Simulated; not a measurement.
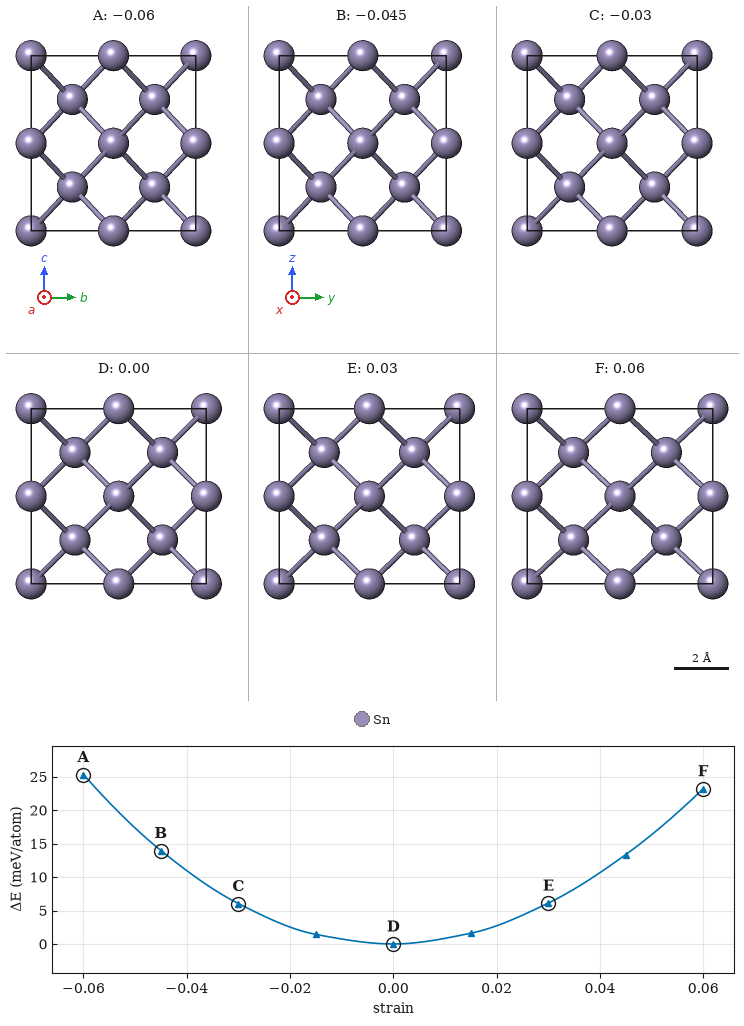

A scan of a crystal of Sn (Fd-3m): the cell is strained along y alone, with the atoms kept at their fractional coordinates. x, y and z are the Cartesian axes of the input. The lettered frames are marked on the plot. Style: ball-and-stick. Shown: the conventional cell (4 times the calculation's cell), along the a axis. Lengths and directions refer to the drawn axes.

Computed with DFT PBEsol, scalar-relativistic, plane waves, PAW. Set-up: plane-wave cutoff 420 eV; k-point mesh 16 × 16 × 16; occupations gaussian; smearing width 0.15 eV; no spin polarisation. Energies (free energies at the smearing named) are counted from the relaxed crystal.

Describe the profile.

Answer. The lowest computed point lies at the strain 0.00 (0.0 meV/atom). At the ends of the scan the energy is 25.3 meV/atom (−0.06) and 23.2 meV/atom (0.06). The curvature at zero strain, (1/V) d²E/dε², is about 62 GPa; it is C₂₂ with clamped ions. The distortion takes the space group from Fd-3m to I4_1/amd. At the strain −0.06 the cell of the drawing goes b 6.542 → 6.149 Å.

Cost: 9 of the runs behind this (PBEsol single point; inputs of 2 atoms) needed 2.5 to 43 s of wall time each (median 28 s), on 1 to 2 threads of Intel Xeon 6975P-C (Granite Rapids) or Intel Xeon Platinum 8259CL (Skylake/Cascade Lake). The hosts were shared with other jobs. The program was a development build.
